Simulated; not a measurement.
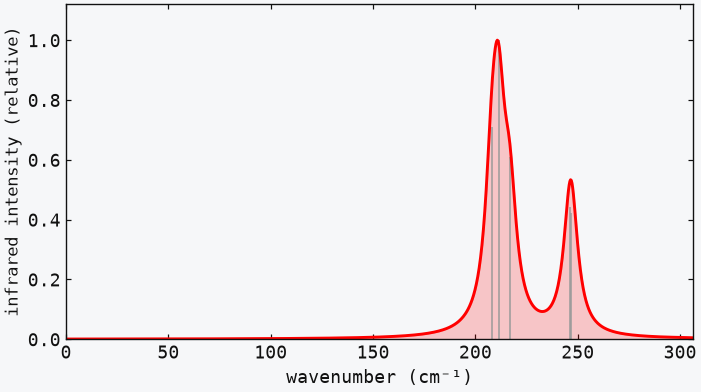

How it was computed, with an electronic-structure code: perturbation theory at the zone centre of a relaxed insulator, optical modes (intensities summed over a level), dielectric tensors and Born charges, a negative frequency is imaginary, spin-unpolarised plane waves. Level: PBEsol.

- periodic directions: 3
- potentials: PAW
- wave cutoff: 420 eV
- k mesh: 6×6×4

The given structure:
```
Sr C
1.0
     3.47599   -2.18726   -0.00044
     3.47599    2.18726   -0.00044
    -2.35009    0.00000    7.36390
Sr C
2 4
Direct
  0.17484 0.82516 0.75000
  0.82516 0.17484 0.25000
  0.42231 0.12979 0.55893
  0.87021 0.57769 0.94107
  0.12979 0.42231 0.05893
  0.57769 0.87021 0.44107
```

Figure. Infrared spectrum of the zone-centre phonons for SrC₂, space group C2/c (No. 15). Lines are broadened by Lorentzians of 8 cm⁻¹ full width; the spectrum is scaled to its strongest line. These are zero-field (TO) frequencies; inactive modes don't show.

The strongest infrared line is at 211.3 cm⁻¹, followed by 208.2 (71 % of it), 216.8 (61 % of it) and 246.3 (44 % of it).

Input of the run:
```
crystal:
  lattice:
    - [3.4759928919, -2.1872617044, -0.000442743]
    - [3.4759928919, 2.1872617044, -0.000442743]
    - [-2.3500893401, 0.0, 7.3638995657]
  atoms:
    - { symbol: Sr, position: [0.1748363694, 0.8251636306, 0.75] }
    - { symbol: Sr, position: [0.8251636306, 0.1748363694, 0.25] }
    - { symbol: C, position: [0.42230587, 0.1297871444, 0.558928109] }
    - { symbol: C, position: [0.8702128556, 0.57769413, 0.941071891] }
    - { symbol: C, position: [0.1297871444, 0.42230587, 0.058928109] }
    - { symbol: C, position: [0.57769413, 0.8702128556, 0.441071891] }
kpoints:
  mp_grid: { grid: [6, 6, 4] }
hamiltonian:
  xc: pbesol
scf:
  occupations: { method: fixed }
phonons:
  method: dfpt
  dielectric: true
  qpoints: [[0, 0, 0]]
  rigid_motions: translations
```

Command:
```bash
dft run input.yaml --threads 4 --pin off --max-ram 5529MiB --backend cpu --events-out ev --progress --plain --runs-dir out
```

Time and hardware: the PBEsol phonon run behind this needed 82 s of wall time on 4 threads of Arm Neoverse V1, with a peak memory of 1.1 GiB. The host was shared, and the program was a development build.
